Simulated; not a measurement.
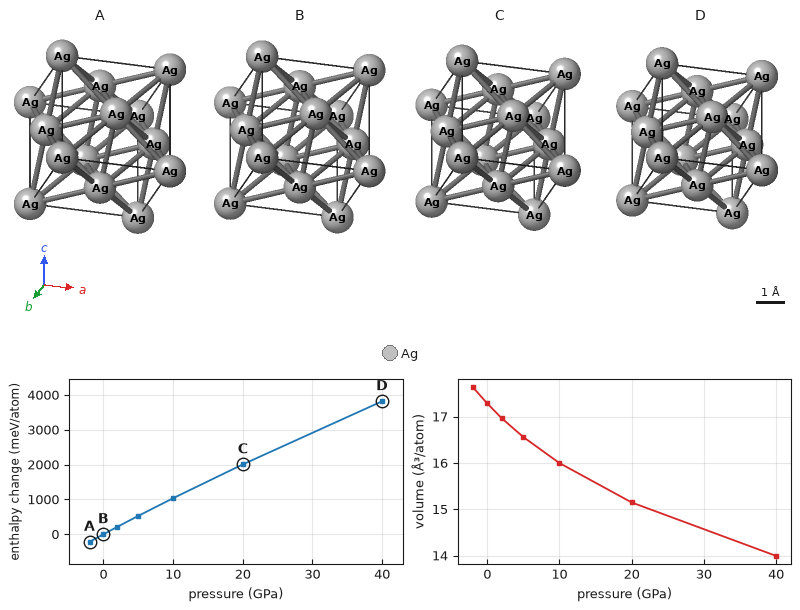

Members of a series of calculations on a crystal of Ag (set up in Fm-3m), marked on the first curve. Style: ball-and-stick. Shown: the conventional cell (4 times the calculation's cell), from a free direction. Lengths and directions refer to the drawn axes.

The calculation used DFT r2SCAN, scalar-relativistic, plane waves, PAW. Set-up: plane-wave cutoff 500 eV; k-point mesh 18 × 18 × 18; occupations gaussian; smearing width 0.1 eV; no spin polarisation.

Q: Describe the series.

A: The structure is relaxed at several pressures. A (pressure −2.0 GPa): enthalpy change −218 meV/atom, volume 17.64 Å³ per atom. B (pressure 0.0 GPa): enthalpy change 0.0 meV/atom, volume 17.29 Å³ per atom. C (pressure 20.0 GPa): enthalpy change 2006 meV/atom, volume 15.15 Å³ per atom. D (pressure 40.0 GPa): enthalpy change 3819 meV/atom, volume 13.99 Å³ per atom. The rest compares A with D. The drawn cell changes as follows: a = b = c 4.132 → 3.825 Å (−7.4 %); the volume changes by −20.7 %. Some distances before and after: Ag–Ag 2.922 → 2.705 Å.

Cost: 7 of the runs behind this took 25 to 49 s of wall time each (median 46 s), on one thread of Intel Xeon at 2.5 GHz (Skylake/Cascade Lake). For example: r2SCAN cell relaxation, 25 s. The hosts were shared, and the program was a development build.
